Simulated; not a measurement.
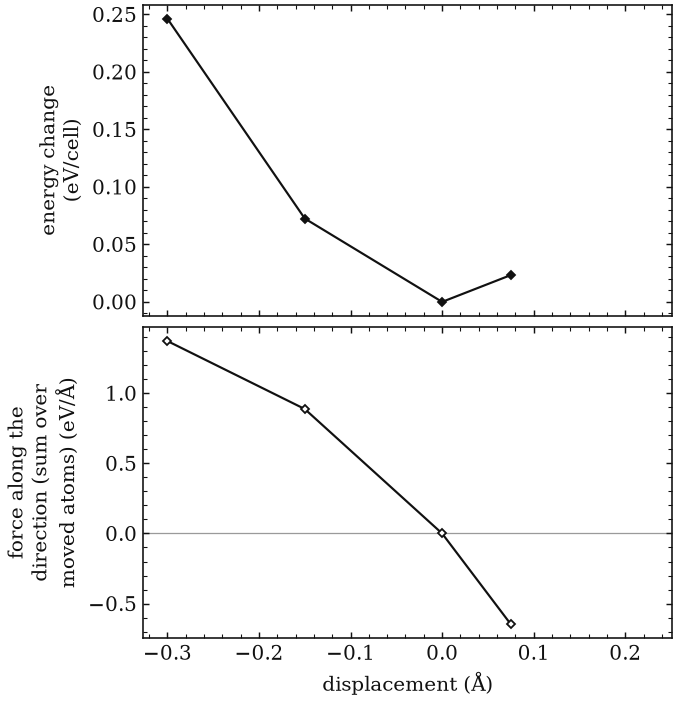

The plot gives the computed energy change and force along the direction (sum over moved atoms) against displacement for YN, space group F-43m (No. 216).

Starting cell:
```
CELL_PARAMETERS angstrom
0.00000 2.64799 2.64799
2.64799 0.00000 2.64799
2.64799 2.64799 0.00000
ATOMIC_POSITIONS crystal
Y 0.00000 0.00000 0.00000
N 0.75000 0.75000 0.75000
```

Method: all atoms of one element of a crystal moved along a line, all else fixed, by plane-wave density functional theory with PAW datasets, free energies less that of the undisturbed cell; scalar-relativistic. Level: LDA, no spin polarisation.

wave cutoff 420 eV; k mesh 10×10×10; occupations Gaussian; smearing width 0.05 eV; k shift (0, 0, 0) (mesh steps); start as given; moved element N; direction (0.5774, −0.5774, −0.5774) (Cartesian unit vector).

The point at displacement 0.225 Å is left out of the plot. What does the calculation give there?

```csv
displacement (Å),energy change (eV/cell),force along the direction (sum over moved atoms) (eV/Å)
0.225,0.2492,-2.51
```

Note: reference crystal is not relaxed.

Timing: 5 of the runs behind this (LDA single point; inputs of 2 atoms) needed 2.5 to 4 s of wall time each (median 3.8 s), on one thread (processor not recorded). Launch command: `dft run input.yaml --threads 1 --pin off --max-ram 1228MiB --backend cpu --events-out ev --progress --plain --runs-dir out`. The program was a development build.
